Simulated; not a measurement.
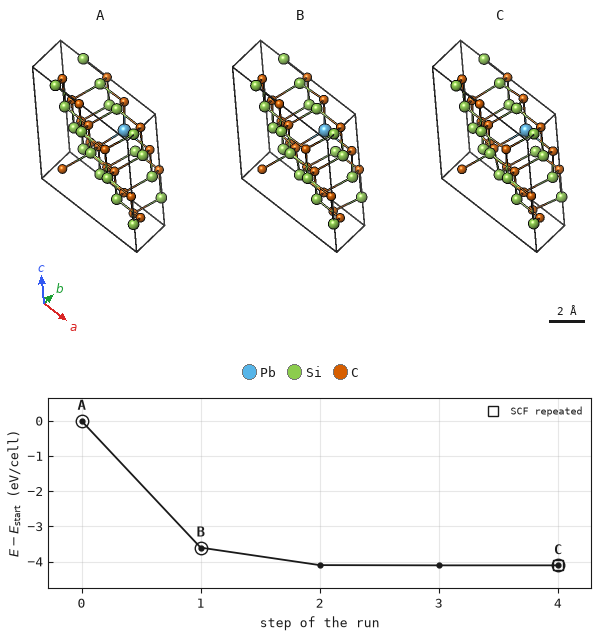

Frames of a relaxation of a defect cell of composition Si15PbC16, marked on the history of the run. A ball-and-stick model of the cell of the calculation (origin shifted), seen slightly off an axis.

Case: Pb on a Si site (d), charge +0, atoms relaxed at the host's cell.

The calculation used DFT PBE, scalar-relativistic, plane waves, PAW. (plane-wave cutoff 420 eV; k-point mesh 2 × 2 × 2; occupations gaussian; smearing width 0.01 eV; mesh shifted by (0.5, 0.5, 0.5); no spin polarisation; atoms relaxed in a fixed cell; force threshold 0.025 eV/Å; at most 45 steps)

**Describe the path.**

The energy falls by 4.107 eV per cell of the calculation in 3 accepted moves (4 points after the start). Largest force component: 9.2 eV/Å at the start, 0.0064 eV/Å at the end. 1 step only repeated the SCF at the same geometry. The largest move is that of a C atom, 0.31 Å along [−3 −2 −3]. By element the largest moves are C 0.31 Å, Pb 0.10 Å, Si 0.06 Å. The lattice vectors keep their values. Near-neighbour distances that change, for instance: C–Pb 1.781 → 2.156 Å, C–Pb 1.907 → 2.156 Å, C–Pb 1.999 → 2.156 Å, C–Si 1.969 → 1.854 Å. Bond angles that change, for instance: Pb–C–Si 115.8° → 103.1°, Si–C–Si 104.7° → 115.0°, Pb–C–Si 112.2° → 103.1°. From step 0 to 1: a C atom moves most (0.20 Å), energy −3.603 eV per cell of the calculation. From step 1 to 4: a C atom moves most (0.12 Å), energy −0.504 eV per cell of the calculation.

Limits of the set-up: the periodic images lie only 7.6 Å apart, so the values are limited by the cell's size.

Cost: the PBE relaxation behind this (32 atoms in its input) needed 38 s of wall time on 4 threads of Arm Neoverse V1, with a peak memory of 0.96 GiB. Launch command: `dft run input.yaml --threads 4 --pin off --max-ram 10240MiB --backend cpu --events-out ev --progress --plain --runs-dir out`. The machine was shared, and the program was a development build.
